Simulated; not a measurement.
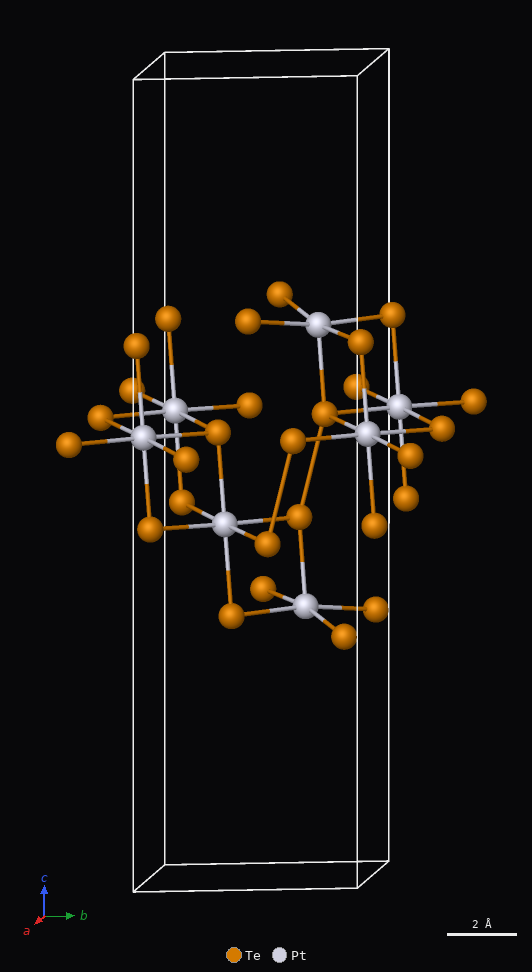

We look at a ball-and-stick model of the crystal slightly off an axis. The simulation cell is outlined; an atom on or near a face, edge or corner is repeated at each equivalent position. Some atoms of the next cells are drawn as well. Cell: a = 4.045 Å, b = 6.538 Å, c = 24.095 Å, α = 90.00°, β = 90.00°, γ = 108.02°.

What is this?

- The formula is Te2Pt.
- The cell comprises 4 formula units: 8 Te, 4 Pt.

The structure comes from a structure based on an entry of the Crystallography Open Database, from which, or from its relaxed cell, a slab was cut. The atoms were relaxed in a fixed cell with DFT PBEsol, scalar-relativistic, plane waves, PAW.

Cost: the PBEsol relaxation behind this (12 atoms in its input) took 19 min of wall time on one thread (processor not recorded). The program was a development build.
